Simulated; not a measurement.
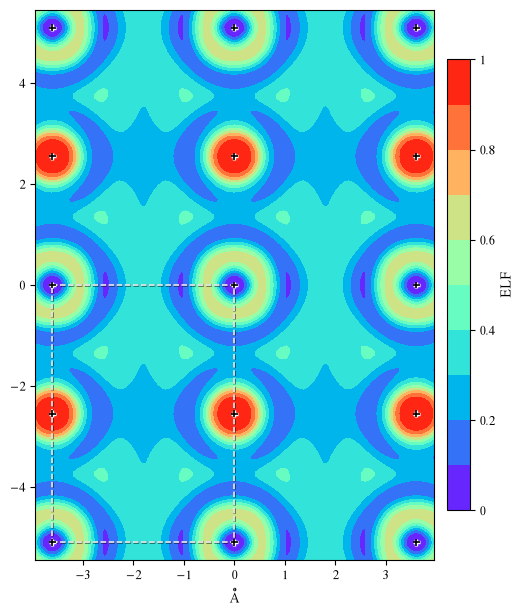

The electron localisation function on a plane through atoms (crosses mark nuclei in the plane).

All numbers below come from DFT PBE, scalar-relativistic, plane waves, PAW.

Candidates:
A. ScAl3 (slab), a = 5.36 Å, b = 5.36 Å, c = 27.76 Å, α = 90.00°, β = 90.00°, γ = 120.00°. Relaxed with some atoms held in place (force components of up to 0.6 eV/Å remain on those).
B. TiCo3, a = 3.60 Å, b = 3.60 Å, c = 3.60 Å, α = 90.00°, β = 90.00°, γ = 90.00°. Space group Pm-3m; spin-polarised.
C. NbN, a = 4.42 Å, b = 4.42 Å, c = 4.42 Å, α = 90.00°, β = 90.00°, γ = 90.00°. Space group Fm-3m.

### Which candidate gave the map?

Candidate B: TiCo3 on the (110) plane of the conventional cell, which holds Ti and Co. Ti–Co (2.55 Å): the ELF is about 0.25 at the midpoint: no shared electron pair shows on this line.

Timing: 3 timed runs behind this (inputs of 2 to 16 atoms) took 24 s to 5.4 min of wall time each, on 1 to 2 threads of various Arm Neoverse and Intel Xeon processors. The hosts were shared with other jobs. The program was a development build.
